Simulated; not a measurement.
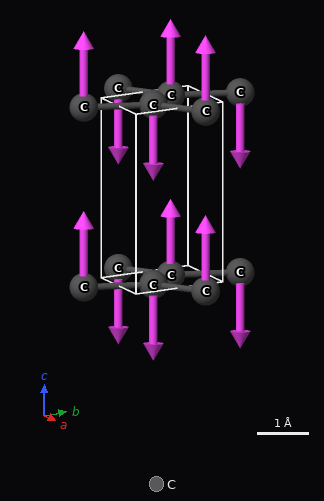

Normal modes of a crystal of C, at the zone centre. The optical levels lie at 872, 1562 (×2) cm⁻¹. One mode is drawn. Displacements are drawn as pink arrows; their common scale and sign are arbitrary. Style: ball-and-stick. Shown: the cell of the calculation, slightly off an axis.

Level of theory: DFT PBE+D3(BJ), scalar-relativistic, plane waves, PAW. Settings: plane-wave cutoff 420 eV; k-point mesh 18 × 18 × 12; occupations fermi dirac; smearing width 0.15 eV; no spin polarisation.

The frequencies depend somewhat on the k-mesh and the smearing.

### Which of these frequencies is the drawn mode's?

The level at 872 cm⁻¹. This is the B₁g mode, the lowest optical level, silent by symmetry (neither infrared- nor Raman-active). All motion is along c; atoms of one kind move against one another, with no net shift of their sublattice; the C–C bond lengths don't change to first order, so for these it is a bending, tilting or sliding motion.

The PBE+D3(BJ) phonon run behind this took 10 s (wall time) on one thread of Intel Xeon 6975P-C (Granite Rapids), with a peak memory of 0.59 GiB. The host was shared with other jobs. The program was a development build.
